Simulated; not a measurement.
System: CoSi₂ (space group Fm-3m).

Computed with an electronic-structure code: plane-wave DFT, collinear spins; energies at scaled volumes of the given cell, shape and fractions fixed, counted from the fit's minimum, third-order Birch-Murnaghan fit. All runs: collinear spin.

- k mesh: 9×9×9
- occupations: Fermi–Dirac
- smearing width: 0.05 eV
- potentials: built-in PAW

Settings that differ: PBEsol: density cutoff 1680 eV, wave cutoff 420 eV; LDA: density cutoff 1680 eV, wave cutoff 420 eV; r2SCAN: density cutoff 2000 eV, wave cutoff 500 eV.

Describe the result: the energy against volume, with one curve for each functional. The cases: PBEsol; LDA; r2SCAN.

The fitted equilibrium volumes, smallest first, are LDA 12.228, PBEsol 12.497, r2SCAN 12.515 Å³/atom. The fitted bulk moduli, smallest first, are PBEsol 193.9, r2SCAN 196.3, LDA 203.3 GPa.

PBEsol:
| volume (Å³/atom) | energy (meV/atom) |
| --- | --- |
| 12.04 | 11.06 |
| 12.29 | 2.11 |
| 12.55 | 0.13 |
| 12.80 | 4.34 |
| 13.06 | 14.13 |
| 13.32 | 28.86 |
| 13.57 | 48.02 |

LDA:
| volume (Å³/atom) | energy (meV/atom) |
| --- | --- |
| 12.04 | 1.98 |
| 12.29 | 0.21 |
| 12.55 | 5.06 |
| 12.80 | 15.78 |
| 13.06 | 31.76 |
| 13.32 | 52.39 |
| 13.57 | 77.16 |

r2SCAN:
| volume (Å³/atom) | energy (meV/atom) |
| --- | --- |
| 12.04 | 12.11 |
| 12.29 | 2.53 |
| 12.55 | 0.05 |
| 12.80 | 3.91 |
| 13.06 | 13.42 |
| 13.32 | 27.99 |
| 13.57 | 47.04 |

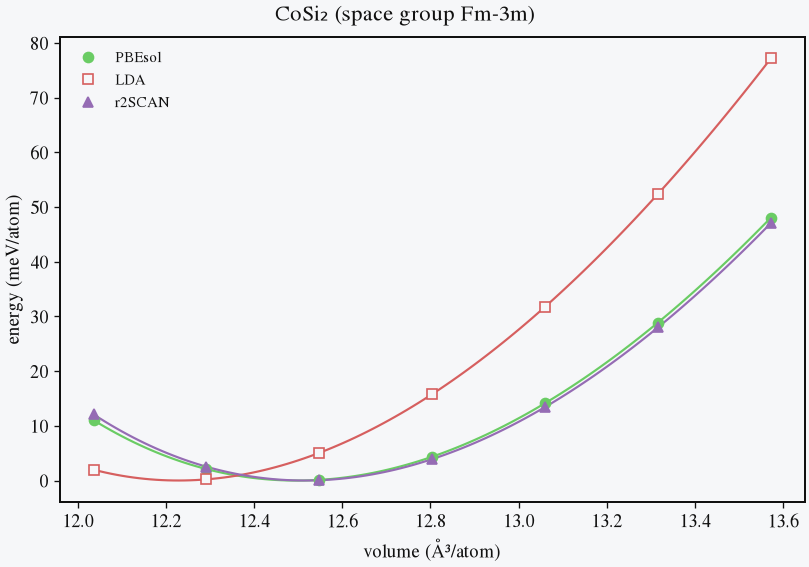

Keep in mind: state may lie high (r2SCAN).

Wall-clock times with 3 atoms in the input: LDA single point (7 runs), 1.2 to 1.5 s each; PBEsol single point (7 runs), 1.3 to 1.6 s each; r2SCAN single point (7 runs), 3.6 to 4.2 s each; LDA equation of state, 9.6 s; PBEsol equation of state, 10 s; r2SCAN equation of state, 27 s. They ran on 2 threads of Intel Xeon 6975P-C (Granite Rapids). The times give a sense of scale, and aren't a controlled comparison. The hosts were shared, and the program was a development build.
